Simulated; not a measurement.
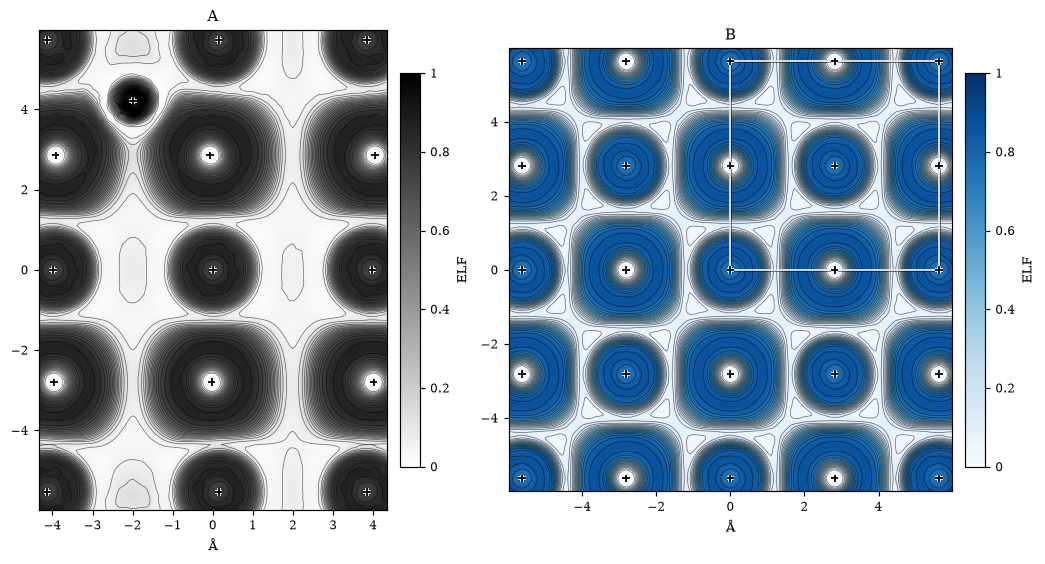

The electron localisation function of 2 systems, each on a plane through atoms (crosses mark nuclei in the plane).

The calculation used DFT PBEsol, scalar-relativistic, plane waves, PAW.

System 1: LiCa8S8 (cell charge +1, with a compensating background) (cell with a defect), the (11̄0) plane of the calculation cell. 

```cif
data_structure
_symmetry_space_group_name_H-M 'P 1'
_symmetry_Int_Tables_number 1
_cell_length_a 7.9665
_cell_length_b 7.9665
_cell_length_c 7.9665
_cell_angle_alpha 60.000
_cell_angle_beta 60.000
_cell_angle_gamma 60.000
_cell_volume 357.51
loop_
_atom_site_label
_atom_site_type_symbol
_atom_site_fract_x
_atom_site_fract_y
_atom_site_fract_z
_atom_site_occupancy
Ca1 Ca 0.00030 0.50083 0.50166 1
Ca2 Ca 0.00024 0.99980 0.50159 1
Ca3 Ca 0.49920 0.50079 0.50162 1
Ca4 Ca 0.50882 0.00935 0.47486 1
Ca5 Ca 0.00021 0.50072 0.00073 1
Ca6 Ca 0.97301 0.00950 0.01034 1
Ca7 Ca 0.50893 0.47368 0.01030 1
Ca8 Ca 0.50909 0.00960 0.01042 1
S1 S 0.75174 0.74523 0.25326 1
S2 S 0.75166 0.25225 0.25320 1
S3 S 0.25402 0.75460 0.23947 1
S4 S 0.24473 0.25229 0.25323 1
S5 S 0.73802 0.75456 0.75551 1
S6 S 0.75179 0.25237 0.74604 1
S7 S 0.25403 0.75463 0.75559 1
S8 S 0.25398 0.23859 0.75552 1
Li1 Li 0.37493 0.87563 0.87694 1
```

System 2: CaS, the (010) plane of the conventional cell. Space group Fm-3m; a structure from a database of computed crystals, not necessarily the ambient phase.

```cif
data_structure
_symmetry_space_group_name_H-M 'P 1'
_symmetry_Int_Tables_number 1
_cell_length_a 5.6332
_cell_length_b 5.6332
_cell_length_c 5.6332
_cell_angle_alpha 90.000
_cell_angle_beta 90.000
_cell_angle_gamma 90.000
_cell_volume 178.75
loop_
_atom_site_label
_atom_site_type_symbol
_atom_site_fract_x
_atom_site_fract_y
_atom_site_fract_z
_atom_site_occupancy
Ca1 Ca 0.00000 0.00000 0.00000 1
Ca2 Ca 0.50000 0.50000 0.00000 1
Ca3 Ca 0.50000 0.00000 0.50000 1
Ca4 Ca 0.00000 0.50000 0.50000 1
S1 S 0.50000 0.00000 0.00000 1
S2 S 0.00000 0.50000 0.00000 1
S3 S 0.00000 0.00000 0.50000 1
S4 S 0.50000 0.50000 0.50000 1
```

> Which map belongs to which system?

Panel A is system 1, LiCa8S8: the plane holds Ca, S and Li. Li–S (2.36 Å): the ELF peaks at about 0.85 in the valence shell of S, 0.9 Å from its nucleus, and falls to about 0.05 next to Li: an ionic contact with no shared pair. Panel B is system 2, CaS: the plane holds Ca and S. Ca–S (2.82 Å): the ELF peaks at about 0.85 in the valence shell of S, 0.9 Å from its nucleus, and is about 0.30 at the midpoint; an ionic contact with no shared pair.

Wall time of the runs: PBEsol cell relaxation (2 atoms), 2.1 s on 4 threads of Arm Neoverse V1; PBEsol relaxation (17 atoms), 16 s on 4 threads of Intel Xeon Platinum 8488C (Sapphire Rapids). Launch command: `dft run input.yaml --threads 4 --pin off --max-ram 8192MiB --backend cpu --events-out ev --progress --plain --runs-dir out`. This isn't a like-for-like benchmark. The hosts were shared with other jobs. The program was a development build.
